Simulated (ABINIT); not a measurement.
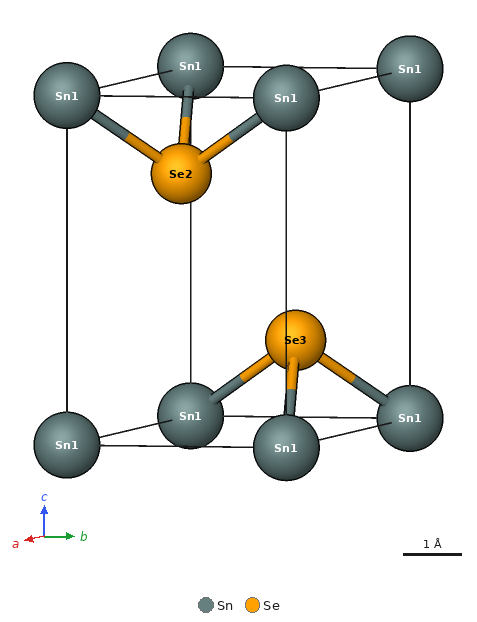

*The starting structure (ball-and-stick view of the cell of the calculation, seen at an oblique angle; atoms are numbered from 1 in the order of the input). An atom can appear more than once, as a periodic image.*

# SnSe2: geometry relaxation

The run: geometry relaxation of SnSe2 (P-3m1, 3 atoms in the cell). Method and program: Kohn-Sham DFT of a periodic cell, PBE with D3(BJ), JTH PAW PBE v2.0, no spin polarisation (ABINIT 10.8.3).

The structure derives from an entry of the Crystallography Open Database. The input holds or restrains some coordinates.

### Log
```
Step          Energy          fmax
BFGS:    0    -2420.247657        0.757401
BFGS:    1    -2420.272798        0.559881
BFGS:    2    -2420.301714        0.072603
BFGS:    3    -2420.301962        0.058616
BFGS:    4    -2420.302148        0.075678
BFGS:    5    -2420.302624        0.103785
BFGS:    6    -2420.303502        0.114687
BFGS:    7    -2420.304006        0.091183
BFGS:    8    -2420.304240        0.053449
BFGS:    9    -2420.304647        0.059756
BFGS:   10    -2420.304696        0.059382
BFGS:   11    -2420.305214        0.045139
converged True
cell (A) [[3.83762, 0.0, -0.0], [-1.91881, 3.32348, -0.0], [-0.0, -0.0, 6.08758]]
energy -2420.305214 eV
forces (eV/A)
[[ 0.       0.       0.     ]
 [-0.       0.      -0.03564]
 [ 0.      -0.       0.03564]]
stress (GPa, Voigt, tension positive) [-0.2794 -0.2794 -0.154  -0.     -0.     -0.    ]
```

### Trajectory as extended XYZ (Å, eV, eV/Å), 12 frames, from step=0 to step=11
```
3
Lattice="3.8110 0.0000 0.0000 -1.9055 3.3004 0.0000 0.0000 0.0000 6.1360" Properties=species:S:1:pos:R:3:forces:R:3 step=0 energy=-2420.24766
Sn    0.0000    0.0000    0.0000    0.0000   0.0000   0.0000
Se    1.9055    1.1001    4.6081    0.0000   0.0000  -0.7574
Se    0.0000    2.2003    1.5279    0.0000   0.0000   0.7574
3
Lattice="3.8196 0.0000 0.0000 -1.9098 3.3079 0.0000 0.0000 0.0000 6.1554" Properties=species:S:1:pos:R:3:forces:R:3 step=1 energy=-2420.27280
Sn    0.0000    0.0000    0.0000    0.0000   0.0000   0.0000
Se    1.9098    1.1026    4.6119    0.0000   0.0000  -0.5581
Se    0.0000    2.2052    1.5436    0.0000   0.0000   0.5581
3
Lattice="3.8414 0.0000 0.0000 -1.9207 3.3267 0.0000 0.0000 0.0000 6.2053" Properties=species:S:1:pos:R:3:forces:R:3 step=2 energy=-2420.30171
Sn    0.0000    0.0000    0.0000    0.0000   0.0000   0.0000
Se    1.9207    1.1089    4.6200    0.0000   0.0000  -0.0718
Se    0.0000    2.2178    1.5853    0.0000   0.0000   0.0718
3
Lattice="3.8424 0.0000 0.0000 -1.9212 3.3276 0.0000 0.0000 0.0000 6.2069" Properties=species:S:1:pos:R:3:forces:R:3 step=3 energy=-2420.30196
Sn    0.0000    0.0000    0.0000    0.0000   0.0000   0.0000
Se    1.9212    1.1092    4.6186    0.0000   0.0000  -0.0399
Se    0.0000    2.2184    1.5883    0.0000   0.0000   0.0399
3
Lattice="3.8424 0.0000 0.0000 -1.9212 3.3276 0.0000 0.0000 0.0000 6.2053" Properties=species:S:1:pos:R:3:forces:R:3 step=4 energy=-2420.30215
Sn    0.0000    0.0000    0.0000    0.0000   0.0000   0.0000
Se    1.9212    1.1092    4.6151    0.0000   0.0000  -0.0208
Se    0.0000    2.2184    1.5902    0.0000   0.0000   0.0208
3
Lattice="3.8408 0.0000 0.0000 -1.9204 3.3262 0.0000 0.0000 0.0000 6.1950" Properties=species:S:1:pos:R:3:forces:R:3 step=5 energy=-2420.30262
Sn    0.0000    0.0000    0.0000    0.0000   0.0000   0.0000
Se    1.9204    1.1087    4.6007    0.0000   0.0000   0.0163
Se    0.0000    2.2175    1.5943    0.0000   0.0000  -0.0163
3
Lattice="3.8369 0.0000 0.0000 -1.9185 3.3229 0.0000 0.0000 0.0000 6.1729" Properties=species:S:1:pos:R:3:forces:R:3 step=6 energy=-2420.30350
Sn    0.0000    0.0000    0.0000    0.0000   0.0000   0.0000
Se    1.9185    1.1076    4.5751    0.0000   0.0000   0.0468
Se    0.0000    2.2153    1.5979    0.0000   0.0000  -0.0468
3
Lattice="3.8323 0.0000 0.0000 -1.9162 3.3189 0.0000 0.0000 0.0000 6.1459" Properties=species:S:1:pos:R:3:forces:R:3 step=7 energy=-2420.30401
Sn    0.0000    0.0000    0.0000    0.0000   0.0000   0.0000
Se    1.9162    1.1063    4.5475    0.0000   0.0000   0.0484
Se    0.0000    2.2126    1.5984    0.0000   0.0000  -0.0484
3
Lattice="3.8302 0.0000 0.0000 -1.9151 3.3170 0.0000 0.0000 0.0000 6.1291" Properties=species:S:1:pos:R:3:forces:R:3 step=8 energy=-2420.30424
Sn    0.0000    0.0000    0.0000    0.0000   0.0000   0.0000
Se    1.9151    1.1057    4.5332    0.0000   0.0000   0.0246
Se    0.0000    2.2114    1.5959    0.0000   0.0000  -0.0246
3
Lattice="3.8305 0.0000 0.0000 -1.9153 3.3173 0.0000 0.0000 0.0000 6.1198" Properties=species:S:1:pos:R:3:forces:R:3 step=9 energy=-2420.30465
Sn    0.0000    0.0000    0.0000    0.0000   0.0000   0.0000
Se    1.9153    1.1058    4.5269    0.0000   0.0000  -0.0010
Se    0.0000    2.2115    1.5929    0.0000   0.0000   0.0010
3
Lattice="3.8326 0.0000 0.0000 -1.9163 3.3191 0.0000 0.0000 0.0000 6.1091" Properties=species:S:1:pos:R:3:forces:R:3 step=10 energy=-2420.30470
Sn    0.0000    0.0000    0.0000    0.0000   0.0000   0.0000
Se    1.9163    1.1064    4.5192    0.0000   0.0000  -0.0215
Se    0.0000    2.2127    1.5899    0.0000   0.0000   0.0215
3
Lattice="3.8376 0.0000 0.0000 -1.9188 3.3235 0.0000 0.0000 0.0000 6.0876" Properties=species:S:1:pos:R:3:forces:R:3 step=11 energy=-2420.30521
Sn    0.0000    0.0000    0.0000    0.0000   0.0000   0.0000
Se    1.9188    1.1078    4.5013    0.0000   0.0000  -0.0356
Se    0.0000    2.2157    1.5863    0.0000   0.0000   0.0356
```

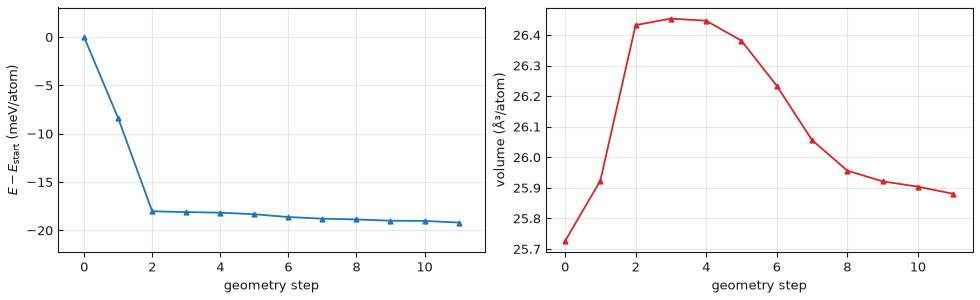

*Progress of the restrained relaxation, step by step (steps are counted from 0).*

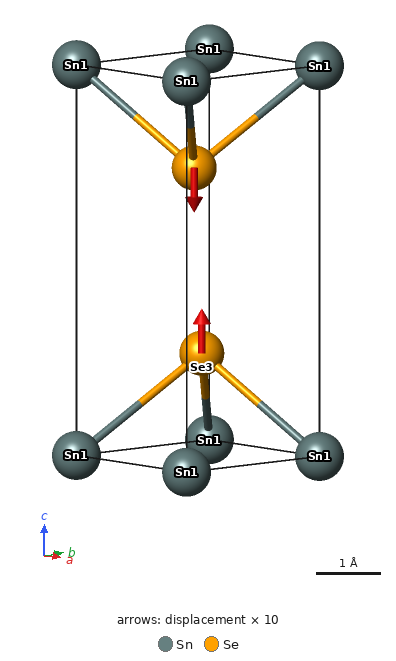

*The starting structure with the displacements (without the part carried along by the change of the cell) as red arrows, magnified 10 times (ball-and-stick view of the cell of the calculation, seen at an oblique angle).*

The largest moves relative to the cell, 0.070 Å, are those of Se2 and Se3. Sn stays in place. The drawn cell changes as follows: a = b 3.811 → 3.838 Å (+0.7 %), c 6.136 → 6.088 Å (−0.8 %); the volume changes by +0.6 %. Among the contacts that change: Sn1–Se2 2.679 → 2.725 Å. The space group stays P-3m1 (No. 164). The energy falls by 19.2 meV per atom in 11 geometry steps. Largest force component: 0.76 eV/Å at the start, 0.036 eV/Å at the end. (Atoms are counted from 1 in the order of the input.)

This output came from the following input.

### Input file
```python
import json, os
import numpy as np
from ase.constraints import FixSymmetry
from ase.optimize import BFGS
from ase.filters import FrechetCellFilter
from ase.units import GPa
from ase.calculators.mixing import SumCalculator
from dftd3.ase import DFTD3
from ase.calculators.abinit import Abinit, AbinitProfile
from ase import Atoms

atoms = Atoms(['Sn', 'Se', 'Se'],
              cell=[[3.811, 0.0, 0.0], [-1.9055, 3.3004228138, 0.0], [0.0, 0.0, 6.136]],
              scaled_positions=[[0.0, 0.0, 0.0], [0.6666666667, 0.3333333333, 0.751], [0.3333333333, 0.6666666667, 0.249]],
              pbc=True)

profile = AbinitProfile(command='abinit', pp_paths=[os.path.abspath('pseudos')])
params = dict(
    pps='pawxml', xc='PBE',
    chksymtnons=0,
    tolsym=1e-05,
    ecut=598.6505,
    pawecutdg=1197.301,
    pawxcdev=0,
    pawovlp=-1,
    kptopt=1,
    ngkpt=[5, 5, 3],
    nshiftk=1,
    shiftk=[0.0, 0.0, 0.0],
    ixc=11,
    nband=17,
    occopt=3,
    tsmear=0.05,
    nstep=100,
    tolvrs=1e-09,
    prtwf=0,
    prtden=0,
    ecutsm=0.5,
)

atoms.calc = SumCalculator([Abinit(profile=profile, directory='run', **params), DFTD3(method='pbe', damping='d3bj')])
atoms.set_constraint(FixSymmetry(atoms, symprec=1e-4))
opt = BFGS(FrechetCellFilter(atoms), trajectory='opt.traj')
converged = opt.run(fmax=0.05, steps=30)
print('converged', converged)
print('cell (A)', np.round(atoms.cell[:], 5).tolist())
energy = atoms.get_potential_energy()
forces = atoms.get_forces()
stress = atoms.get_stress()
print(f'energy {energy:.6f} eV')
print('forces (eV/A)')
print(np.round(forces, 5))
print('stress (GPa, Voigt, tension positive)', np.round(stress / GPa, 4))
json.dump(dict(energy=energy, forces=forces.tolist(), stress=stress.tolist(), cell=atoms.cell.tolist(), frac=atoms.get_scaled_positions(wrap=False).tolist()), open('results.json', 'w'))
```

### File abinit.in
```
chksymtnons 0
ecut 598.6505 eV
ecutsm 0.5
ixc 11
kptopt 1
natom 3
nband 17
ngkpt
5 5 3
nshiftk 1
nsppol 1
nstep 100
occopt 3
pawecutdg 1197.301 eV
pawovlp -1
pawxcdev 0
prtden 0
prtwf 0
shiftk
0.0 0.0 0.0
tolsym 1e-05
tolvrs 1e-09
tsmear 0.05 eV
#Definition of the unit cell
acell
1.00000000000000 1.00000000000000 1.00000000000000 Angstrom
rprim
3.83761954632688 0.00000000000000 -0.00000000000000
-1.91880977316344 3.32347601717879 -0.00000000000000
-0.00000000000000 -0.00000000000000 6.08758153465466
chkprim 0 # Allow non-primitive cells
#Definition of the atom types
ntypat 2
znucl 34 50
#Enumerate different atomic species
typat
 2 1 1
pseudos "./pseudos/Se.GGA_PBE-JTH.xml,
./pseudos/Sn.GGA_PBE-JTH.xml"
#Definition of the atoms
xcart
0.00000000000000 0.00000000000000 0.00000000000000
3.62602495885818 2.09348648608507 8.50625537733080
-0.00000000000000 4.18697297217014 2.99760649186857
chkexit 1 # abinit.exit file in the running directory terminates after the current SCF
```

Command:
```bash
python run.py
```

### Summary

```json
{"quantity": "outcome", "value": "converged under the restraints of the input"}
{"quantity": "space group (tolerance 0.01 Å)", "value": "P-3m1 (164)"}
{"quantity": "electrons treated", "value": "26"}
{"quantity": "free energy", "value": "−2420.3052 eV"}
{"quantity": "dispersion energy", "value": "−1.0769 eV"}
{"quantity": "gap on the k-point mesh", "value": "0.61 eV"}
{"quantity": "pressure", "value": "0.24 GPa"}
{"quantity": "final volume", "value": "77.64 Å³"}
{"quantity": "largest force (length of the vector) at the end, held atoms and coordinates included", "value": "0.036 eV/Å"}
{"quantity": "final cell", "value": "a = 3.838 Å, b = 3.838 Å, c = 6.088 Å, α = 90.00°, β = 90.00°, γ = 120.00°"}
{"quantity": "hardware", "value": "1 thread of Intel Xeon (Granite Rapids), 128 GiB of memory available, shared host"}
{"quantity": "wall time", "value": "2.7 min"}
{"quantity": "peak memory", "value": "0.13 GiB"}
```
